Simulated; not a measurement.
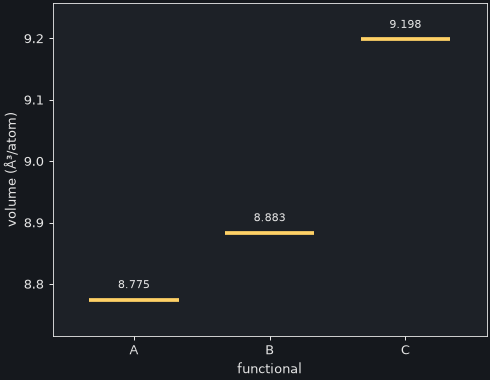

The plot gives the computed volume by functional for ZrH₂, space group I4/mmm (No. 139). The labels are replaced by letters. In alphabetical order the cases are: LDA; PBE; PBE+D3(BJ).

The cell holds 3 atoms.

Calculation: volume and cell lengths of one structure relaxed by several density functionals; plane waves with PAW datasets, Γ-centred k mesh. All runs: no spin polarisation.

```
       setting     value
   occupations  Gaussian
smearing width    0.1 eV
```

The space group named is that of the starting cell.

Which letter stands for which functional?

A: LDA (8.77 Å³/atom); B: PBE+D3(BJ) (8.88 Å³/atom); C: PBE (9.20 Å³/atom).

Timing: 3 of the runs behind this (inputs of 3 atoms) took 25 to 30 s of wall time each, on one thread (processor not recorded). The program was a development build.
